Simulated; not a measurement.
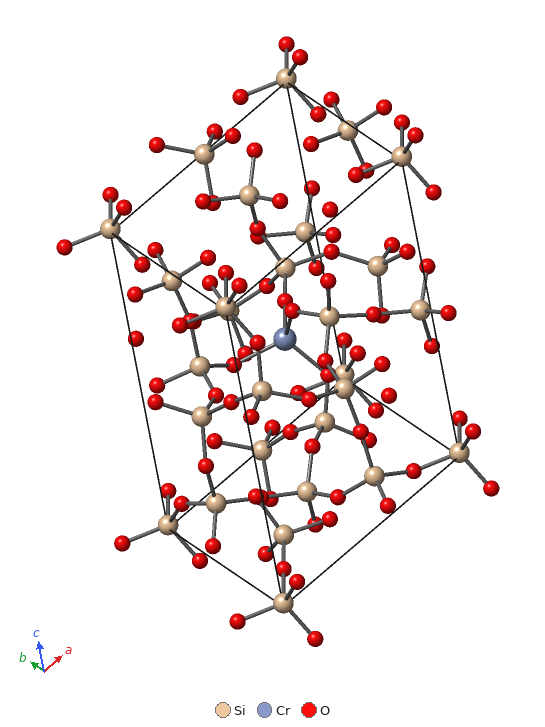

An orthographic ball-and-stick view of the structure, slightly off an axis. Thin lines show the simulation cell, with boundary atoms drawn in all their periodic places. Some neighbours outside the box are added.

Counted as bonded: Cr–O up to 2.67 Å, O–Si up to 2.05 Å (cut-off distances).

The composition is CrSi₁₅O₃₂.

Question: What lies around Si?

Answer: Four O in a tetrahedral arrangement.

Question: Which atoms are bonded to Cr?

Answer: Four O in a tetrahedral arrangement.

Question: What extended units do the bonds make?

Answer: The bonds build a three-dimensional framework.

The structure was taken from a structure as deposited in the Crystallography Open Database, repeated into a supercell with a point defect put in. The atoms were relaxed in a fixed cell with DFT, PBE, plane-wave PAW, scalar-relativistic.

Run time: the run behind this (48 atoms in its input) took 7.3 min (wall time) on 4 threads of Arm Neoverse N1. The host was shared, and the program was a development build.
